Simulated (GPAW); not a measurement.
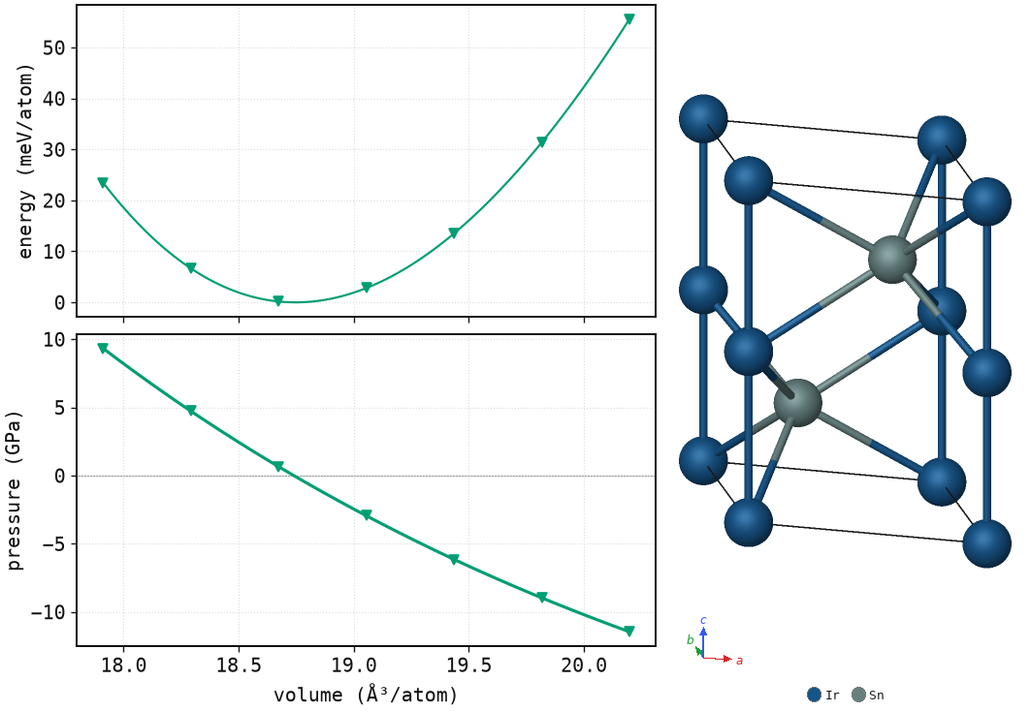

The plot gives the computed energy and pressure against volume for SnIr, space group P6_3/mmc (No. 194). The conventional cell is drawn beside the plot.

Cell as given: a = 3.980 Å, b = 3.980 Å, c = 5.556 Å, α = 90.00°, β = 90.00°, γ = 120.00°; 4 atoms.

Computed with GPAW 26.7.0: PAW DFT in plane waves, on a grid or in atomic orbitals, no spin polarisation; energies at scaled volumes of the given cell, shape and fractions fixed, counted from the fit's minimum, third-order Birch-Murnaghan fit. Level: LDA.

- k mesh: 5×5×3
- occupations: Fermi–Dirac
- smearing width: 0.05 eV
- potentials: GPAW PAW data sets (gpaw data 1.2.1)
- wave cutoff: 600 eV
- program settings: basis pw

Give the values behind the plot as a table.

```
volume (Å³/atom)  energy (meV/atom)  pressure (GPa)
           17.91              23.47            9.32
           18.29               6.67            4.72
           18.67               0.16            0.65
           19.05               2.80           -2.95
           19.44              13.52           -6.15
           19.82              31.39           -8.97
           20.20              55.58          -11.46
```

Caveats: coarse k mesh; the atomic fractions, and in a volume scan the shape, are frozen while scaling, which makes layered, chain and framework solids too stiff.

The LDA equation of state behind this (4 atoms in its input) took 7.6 min of wall time on one thread of Intel Xeon at 2.5 GHz (Skylake/Cascade Lake). The host was shared with other jobs, which can slow a run.
